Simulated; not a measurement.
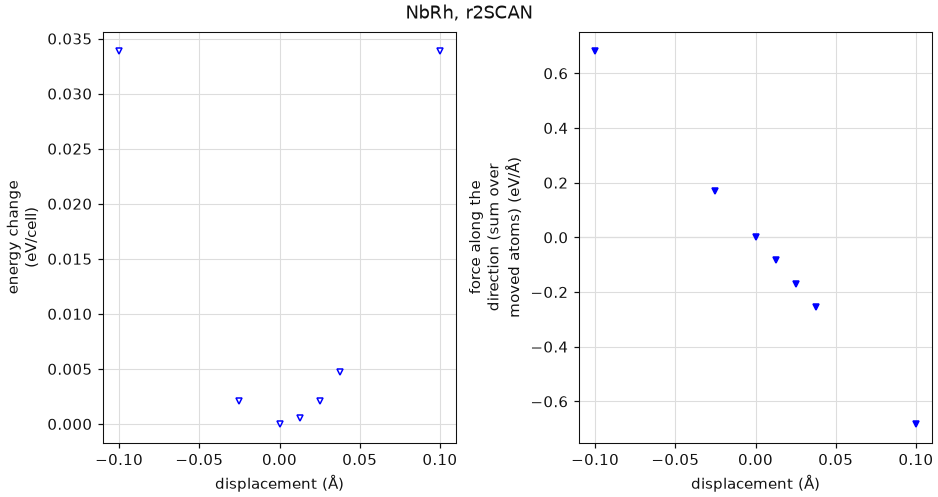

The figure shows the energy change and force along the direction (sum over moved atoms) against displacement for NbRh, space group P4/mmm (No. 123).

Starting cell:
```yaml
crystal:
  lattice:
    - [2.84200, 0.00000, 0.00000]
    - [0.00000, 2.84200, 0.00000]
    - [0.00000, 0.00000, 3.80900]
  atoms:
    - { symbol: Nb, position: [0.00000, 0.00000, 0.00000] }
    - { symbol: Rh, position: [0.50000, 0.50000, 0.50000] }
```

How it was computed, with an electronic-structure code: all atoms of one element of a crystal moved along a line, all else fixed, by plane-wave density functional theory with PAW datasets, free energies less that of the undisturbed cell; scalar-relativistic. Level: r2SCAN, no spin polarisation.

wave cutoff 500 eV; k mesh 16×16×12; occupations Gaussian; smearing width 0.15 eV; k shift (0, 0, 0) (mesh steps); start as given; moved element Nb; direction (−0.5132, −0.5132, −0.6879) (Cartesian unit vector).

The points at displacement −0.075, −0.025, 0.05 and 0.1 follow from computed ones by symmetry.

The points at displacement −0.0750 Å, −0.0500 Å, 0.0500 Å, 0.0625 Å, 0.0750 Å and 0.0875 Å are left out of the plot. What values does the calculation give there?

```tsv
displacement (Å)	energy change (eV/cell)	force along the direction (sum over moved atoms) (eV/Å)
-0.0750	0.0190	0.51
-0.0500	0.0084	0.34
0.0500	0.0084	-0.34
0.0625	0.0132	-0.42
0.0750	0.0190	-0.51
0.0875	0.0260	-0.60
```

Caveats: reference crystal is not relaxed.

Run times: 9 of the runs behind this (r2SCAN single point; inputs of 2 atoms) took 33 s to 2.2 min of wall time each (median 99 s), on one thread of Arm Neoverse V1. Launch command: `dft run input.yaml --threads 1 --pin off --max-ram 2560MiB --backend cpu --events-out ev --progress --plain --runs-dir out`. The hosts were shared, so the times are rough. The program was a development build.
